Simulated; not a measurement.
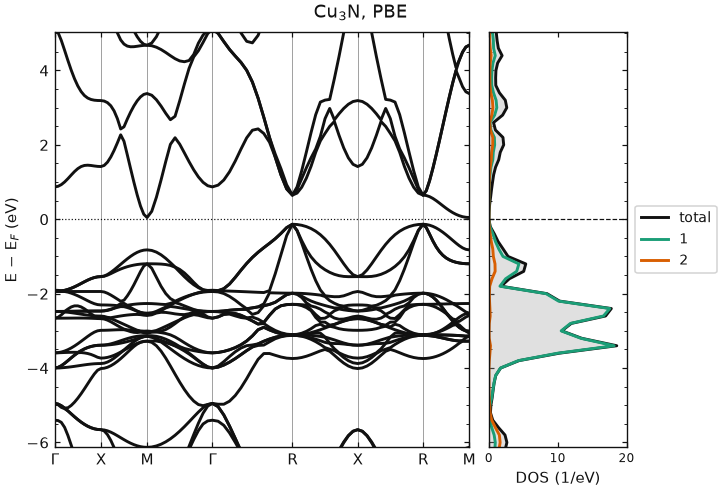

Band structure and density of states. Energies are counted from the Fermi level. The path runs straight from each named point to the next. The partial curves are projected on atomic shells; they sum to less than the total at higher energies, where shells without a projector contribute.

Calculation on Cu$_{3}$N, space group Pm-3m, 4 atoms in the cell.

Computed with an electronic-structure code: DFT, PBE, all-electron LAPW, scalar-relativistic, no spin polarisation, 10×10×10 k mesh, Fermi-Dirac smearing of 0.08 eV.

The numbered curves are projections. Which is which? The candidates: Cu, N.

1 is Cu; 2 is N.

Is there a gap? Give its size, its kind and where the band edges lie.

The material is gapped. The gap along this path is 0.18 eV and indirect, from the valence-band top at R to the conduction-band bottom at M; the smallest direct gap is 0.71 eV, between R and M. It is not wide against the smearing used.

Cost: the run behind this (4 atoms in its input) took 53 s of wall time on one thread (processor not recorded). Launch command: `dft run input.yaml --threads 1 --pin off --max-ram 3072MiB --backend cpu --events-out ev --progress --plain --runs-dir out`. The program was a development build.
